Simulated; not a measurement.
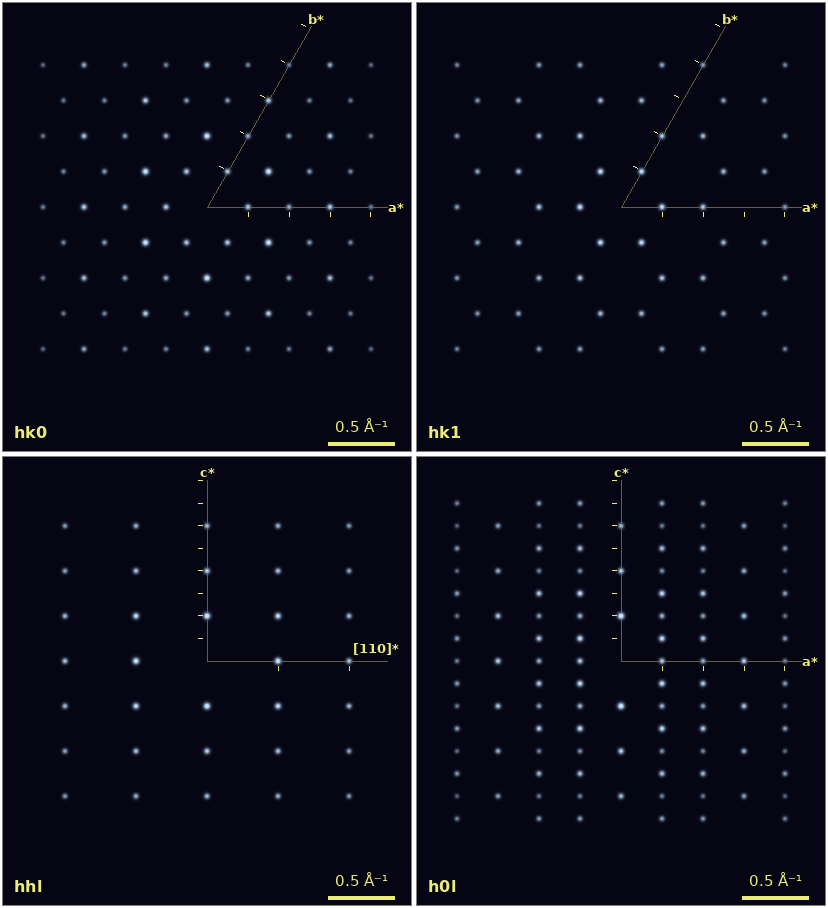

Four undistorted layers of reciprocal space, calculated for a single crystal (X-rays, kinematic |F|², B = 0.5 Å²). Tick marks count the reciprocal lattice steps of the conventional cell along each axis.

The compound is CdO. Structure: the end point of a relaxation with the program, DFT PBE, scalar-relativistic, plane waves, PAW.

Read the reciprocal cell and give the direct cell.

a* = 0.314, b* = 0.314, c* = 0.173 Å⁻¹, γ* = 60°; the cell is hexagonal with a = 3.67 Å, c = 5.79 Å (hexagonal axes).

Which reflection conditions do the layers show?

Reflections are present only under these conditions. hkl: no condition; hk0: no condition; h0l: no condition; hhl: l = 2n; 00l: l = 2n. The lattice is primitive (P). Further gaps, such as 3 0 1, 0 3 1, 3 0 3, come from atoms on special positions, not from the group's general conditions.

Which space groups fit?

The intensities have Laue symmetry 6/mmm (the hk0 layer shows 6mm, hk1 shows 6mm). With these conditions the candidates are P6_3mc (No. 186), P-62c (No. 190), P6_3/mmc (No. 194). Diffraction geometry alone does not choose among them; the structure has P6_3mc.

Time and hardware: the PBE cell relaxation behind this (4 atoms in its input) took 7.3 min of wall time on one thread (processor not recorded). The command was `dft run input.yaml --threads 1 --pin off --max-ram 2560MiB --backend cpu --events-out ev --progress --plain --runs-dir out`. The program was a development build.
